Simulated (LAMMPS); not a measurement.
## Geometry relaxation, with input and output: GaN

- system: GaN (F-43m, 2 atoms in the cell)
- method: classical potential GaN.tersoff (style tersoff) (LAMMPS 22 Jul 2025 update 4)

The structure derives from a Materials Project entry. The geometry comes from this level: r2SCAN.

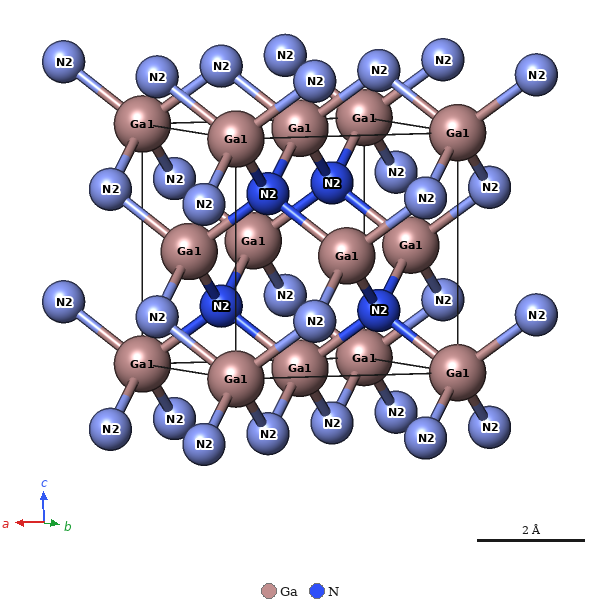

The starting structure (ball-and-stick view of the cell 4 times as large as that of the calculation, set on its symmetry axes, seen at an oblique angle; neighbours outside the cell are drawn fainter; atoms are numbered from 1 in the order of the input).

**The input**
```
units metal
boundary p p p
atom_style atomic
read_data data.lmp
pair_style tersoff
pair_coeff * * GaN.tersoff Ga N
thermo_style custom step pe press pxx pyy pzz pyz pxz pxy vol fmax
thermo_modify format float %.8f
dump 1 all custom 10 dump.lmp id type x y z fx fy fz
dump_modify 1 sort id format float %.8f
thermo 10
fix 1 all box/relax tri 0.0 vmax 0.001
min_style cg
minimize 0.0 1.0e-6 400 4000
minimize 0.0 1.0e-6 400 4000
unfix 1
undump 1
write_dump all custom end.lmp id type x y z modify sort id format float %.8f
run 0
```

**File data.lmp**
```
crystal

2 atoms
2 atom types

0.0 3.18049931 xlo xhi
0.0 2.75439320 ylo yhi
0.0 2.59686681 zlo zhi
1.59024966 1.59024966 0.91813107 xy xz yz

Masses

1 69.7230
2 14.0070

Atoms

1 1 3.18049931 3.67252427 2.59686681
2 2 4.77074897 2.75439320 1.94765011
```

Launch command:
```bash
lmp -in in.lmp -log none -nocite
```

**Output**
```
using 1 OpenMP thread(s) per MPI task
Reading data file ...
  triclinic box = (0 0 0) to (3.1804993 2.7543932 2.5968668) with tilt (1.5902497 1.5902497 0.91813107)
WARNING: Triclinic box skew is large. LAMMPS will run inefficiently. (src/src/domain.cpp:221)
  1 by 1 by 1 MPI processor grid
  reading atoms ...
  2 atoms
  read_data CPU = 0.001 seconds
Neighbor list info ...
  max neighbors/atom: 2000, page size: 100000
  master list distance cutoff = 5.1
  ghost atom cutoff = 5.1
  binsize = 2.55, bins = 3 2 2
  1 neighbor lists, perpetual/occasional/extra = 1 0 0
  (1) pair tersoff, perpetual
      attributes: full, newton on
      pair build: full/bin/atomonly
      stencil: full/bin/3d
      bin: standard
Setting up cg style minimization ...
  Unit style    : metal
  Current step  : 0
WARNING: Energy due to 6 extra global DOFs will be included in minimizer energies
 (src/src/min.cpp:222)
Per MPI rank memory allocation (min/avg/max) = 4.208 | 4.208 | 4.208 Mbytes
   Step         PotEng         Press           Pxx            Pyy            Pzz            Pyz            Pxz            Pxy           Volume          Fmax
         0  -9.05560764 835.88064152 835.87752621 835.88469353 835.87970481 -0.00341596 0.00324499 0.00458911 22.74945092 0.00000015
        10  -9.05561002 -1.76688064 -2.92210045 -0.61161811 -1.76692336 1.22060058 -0.71417572 -1.80492906 22.75859750 0.00001464
        16  -9.05561002 -0.00199906 -0.00652052 0.00244904 -0.00192569 0.00392120 0.00890395 -0.00190388 22.75857820 0.00000012
Loop time of 0.000900113 on 1 procs for 16 steps with 2 atoms

0.0% CPU use with 1 MPI tasks x 1 OpenMP threads

Minimization stats:
  Stopping criterion = force tolerance
  Energy initial, next-to-last, final =
     -9.05560764161165  -9.05561002163501  -9.05561002163506
  Force two-norm initial, final = 0.020557271 3.0337372e-07
  Force max component initial, final = 0.011868803 1.5488339e-07
  Final line search alpha, max atom move = 1 1.5488339e-07
  Iterations, force evaluations = 16 32

MPI task timing breakdown:
Section |  min time  |  avg time  |  max time  |%varavg| %total
---------------------------------------------------------------
Pair    | 0.00038202 | 0.00038202 | 0.00038202 |   0.0 | 42.44
Neigh   | 0          | 0          | 0          |   0.0 |  0.00
Comm    | 8.8959e-05 | 8.8959e-05 | 8.8959e-05 |   0.0 |  9.88
Output  | 4.3463e-05 | 4.3463e-05 | 4.3463e-05 |   0.0 |  4.83
Modify  | 0          | 0          | 0          |   0.0 |  0.00
Other   |            | 0.0003857  |            |       | 42.85

Nlocal:              2 ave           2 max           2 min
Histogram: 1 0 0 0 0 0 0 0 0 0
Nghost:            187 ave         187 max         187 min
Histogram: 1 0 0 0 0 0 0 0 0 0
Neighs:              0 ave           0 max           0 min
Histogram: 1 0 0 0 0 0 0 0 0 0
FullNghs:           92 ave          92 max          92 min
Histogram: 1 0 0 0 0 0 0 0 0 0

Total # of neighbors = 92
Ave neighs/atom = 46
Neighbor list builds = 0
Dangerous builds = 0
Setting up cg style minimization ...
  Unit style    : metal
  Current step  : 16
WARNING: Energy due to 6 extra global DOFs will be included in minimizer energies
 (src/src/min.cpp:222)
Per MPI rank memory allocation (min/avg/max) = 5.459 | 5.459 | 5.459 Mbytes
   Step         PotEng         Press           Pxx            Pyy            Pzz            Pyz            Pxz            Pxy           Volume          Fmax
        16  -9.05561002 -0.00199906 -0.00652053 0.00244904 -0.00192570 0.00392120 0.00890394 -0.00190388 22.75857820 0.00000012
        17  -9.05561002 0.00078890 0.00345654 -0.00183743 0.00074760 0.00766067 0.00091624 -0.01020838 22.75857817 0.00000003
Loop time of 6.0753e-05 on 1 procs for 1 steps with 2 atoms

9.9% CPU use with 1 MPI tasks x 1 OpenMP threads

Minimization stats:
  Stopping criterion = force tolerance
  Energy initial, next-to-last, final =
     -9.05561002163512  -9.05561002163512  -9.05561002163507
  Force two-norm initial, final = 3.033909e-07 2.1628518e-07
  Force max component initial, final = 1.5490408e-07 1.6744064e-07
  Final line search alpha, max atom move = 1 1.6744064e-07
  Iterations, force evaluations = 1 2

MPI task timing breakdown:
Section |  min time  |  avg time  |  max time  |%varavg| %total
---------------------------------------------------------------
Pair    | 2.1467e-05 | 2.1467e-05 | 2.1467e-05 |   0.0 | 35.33
Neigh   | 0          | 0          | 0          |   0.0 |  0.00
Comm    | 4.44e-06   | 4.44e-06   | 4.44e-06   |   0.0 |  7.31
Output  | 0          | 0          | 0          |   0.0 |  0.00
Modify  | 0          | 0          | 0          |   0.0 |  0.00
Other   |            | 3.485e-05  |            |       | 57.36

Nlocal:              2 ave           2 max           2 min
Histogram: 1 0 0 0 0 0 0 0 0 0
Nghost:            187 ave         187 max         187 min
Histogram: 1 0 0 0 0 0 0 0 0 0
Neighs:              0 ave           0 max           0 min
Histogram: 1 0 0 0 0 0 0 0 0 0
FullNghs:           92 ave          92 max          92 min
Histogram: 1 0 0 0 0 0 0 0 0 0

Total # of neighbors = 92
Ave neighs/atom = 46
Neighbor list builds = 0
Dangerous builds = 0
WARNING: No fixes with time integration, atoms won't move
Setting up Verlet run ...
  Unit style    : metal
  Current step  : 17
  Time step     : 0.001
Per MPI rank memory allocation (min/avg/max) = 3.083 | 3.083 | 3.083 Mbytes
   Step         PotEng         Press           Pxx            Pyy            Pzz            Pyz            Pxz            Pxy           Volume          Fmax
        17  -9.05561002 0.00078890 0.00345653 -0.00183743 0.00074760 0.00766067 0.00091625 -0.01020837 22.75857817 0.00000003
Loop time of 1.018e-06 on 1 procs for 0 steps with 2 atoms

0.0% CPU use with 1 MPI tasks x 1 OpenMP threads

MPI task timing breakdown:
Section |  min time  |  avg time  |  max time  |%varavg| %total
---------------------------------------------------------------
Pair    | 0          | 0          | 0          |   0.0 |  0.00
Neigh   | 0          | 0          | 0          |   0.0 |  0.00
Comm    | 0          | 0          | 0          |   0.0 |  0.00
Output  | 0          | 0          | 0          |   0.0 |  0.00
Modify  | 0          | 0          | 0          |   0.0 |  0.00
Other   |            | 1.018e-06  |            |       |100.00

Nlocal:              2 ave           2 max           2 min
Histogram: 1 0 0 0 0 0 0 0 0 0
Nghost:            187 ave         187 max         187 min
Histogram: 1 0 0 0 0 0 0 0 0 0
Neighs:              0 ave           0 max           0 min
Histogram: 1 0 0 0 0 0 0 0 0 0
FullNghs:           92 ave          92 max          92 min
Histogram: 1 0 0 0 0 0 0 0 0 0

Total # of neighbors = 92
Ave neighs/atom = 46
Neighbor list builds = 0
Dangerous builds = 0
```

**Trajectory as extended XYZ (Å, eV, eV/Å), 4 frames, from step=0 to step=17**
```
2
Lattice="3.1805 0.0000 0.0000 1.5902 2.7544 0.0000 1.5902 0.9181 2.5969" Properties=species:S:1:pos:R:3:forces:R:3 step=0 energy=-9.05561 pressure_GPa=0.08
Ga    3.1805    0.0000    0.0000    0.0000   0.0000   0.0000
N     4.7707    2.7544    1.9477    0.0000   0.0000   0.0000
2
Lattice="3.1809 0.0000 0.0000 1.5905 2.7548 0.0000 1.5905 0.9182 2.5972" Properties=species:S:1:pos:R:3:forces:R:3 step=10 energy=-9.05561 pressure_GPa=-0.00
Ga    3.1807   -0.0002   -0.0002    0.0000   0.0000   0.0000
N     4.7712    2.7546    1.9477    0.0000   0.0000   0.0000
2
Lattice="3.1809 0.0000 0.0000 1.5905 2.7548 0.0000 1.5905 0.9183 2.5972" Properties=species:S:1:pos:R:3:forces:R:3 step=16 energy=-9.05561 pressure_GPa=-0.00
Ga    3.1807   -0.0002   -0.0002    0.0000   0.0000   0.0000
N     4.7712    2.7546    1.9477    0.0000   0.0000   0.0000
2
Lattice="3.1809 0.0000 0.0000 1.5905 2.7548 0.0000 1.5905 0.9183 2.5972" Properties=species:S:1:pos:R:3:forces:R:3 step=17 energy=-9.05561 pressure_GPa=0.00
Ga    3.1807   -0.0002   -0.0002    0.0000   0.0000   0.0000
N     4.7712    2.7546    1.9477    0.0000   0.0000   0.0000
```

**Results in brief**

| quantity | value |
| --- | --- |
| outcome | converged |
| space group (tolerance 0.01 Å) | F-43m (216) |
| potential energy | −9.0556 eV |
| pressure | 0.00 GPa |
| final volume | 22.76 Å³ |
| final cell | a = 3.181 Å, b = 3.181 Å, c = 3.181 Å, α = 60.00°, β = 60.00°, γ = 60.00° |
| hardware | 1 thread of Intel Xeon @ 2.50GHz (Skylake/Cascade Lake), 189 GiB of memory available, shared host |
| peak memory | 0.027 GiB |

Time and hardware: the LAMMPS run behind this (2 atoms in its input) took 0.44 s on one thread of Intel Xeon at 2.5 GHz (Skylake/Cascade Lake). The machine was shared with other jobs.
